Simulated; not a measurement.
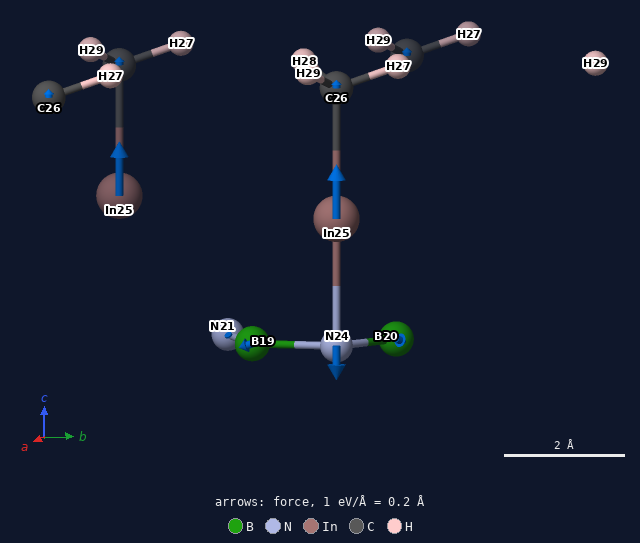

Starting geometry of a slab of composition InB$_{12}$H$_{3}$CN$_{12}$ (cut from the P6_3/mmc phase) with the computed forces as blue arrows. The picture is a ball-and-stick view of the atoms within 5.0 Å of the atom that moves most (axes of the 1 × 2 repeat of the cell, outlined in the plane, without the vacuum (origin shifted)), seen slightly off an axis.

Case: InCH3 put at a top N site. The slab is the (0 0 1) face of BN with InCH3 on it. 8 atoms are held fixed.

These are results of an electronic-structure code, DFT PBE+D3(BJ), scalar-relativistic, plane waves, PAW, not measurements. (plane-wave cutoff 420 eV; k-point mesh 6 × 6 × 1; occupations gaussian; smearing width 0.05 eV; no spin polarisation; dipole correction; atoms relaxed in a fixed cell; force threshold 0.03 eV/Å; at most 70 steps)

Question: Is this structure relaxed? If not, where do the atoms go?

Answer: It isn't relaxed: the largest force vector, on In25, is 4.59 eV/Å. The final displacements follow the starting forces only in part (cosine between the two patterns 0.37). The largest moves, 1.74 Å, are those of H27, H28 and H29. H28 goes along the normal (+c). By element the largest moves are H 1.74 Å, C 1.70 Å, In 1.65 Å, N 0.06 Å, B 0.06 Å. The cell stays as it was. Near-neighbour distances that change, for instance: N24–In25 2.140 → 3.772 Å, In25–C26 2.200 → 2.246 Å, C26–H27 1.090 → 1.102 Å. Near contacts open, among them: N24–In25 (2.14 → 3.77 Å). Among the angles between lasting bonds that change: H27–C26–H28 109.7° → 107.6°. Over 12 accepted moves (15 points after the start) the energy falls by 3.378 eV per cell of the calculation. The largest force component goes from 4.6 to 0.018 eV/Å. The line search rejected the trial steps at points 12, 14 of the run, counted from 0. 1 step only repeated the SCF at the same geometry. The run took 99 s on 4 threads of Intel(R) Xeon(R) 6975P-C (Granite Rapids) (shared host), peak memory 1.6 GiB.

Limits of the set-up: the periodic images lie only 5.0 Å apart, so the values are limited by the cell's size.
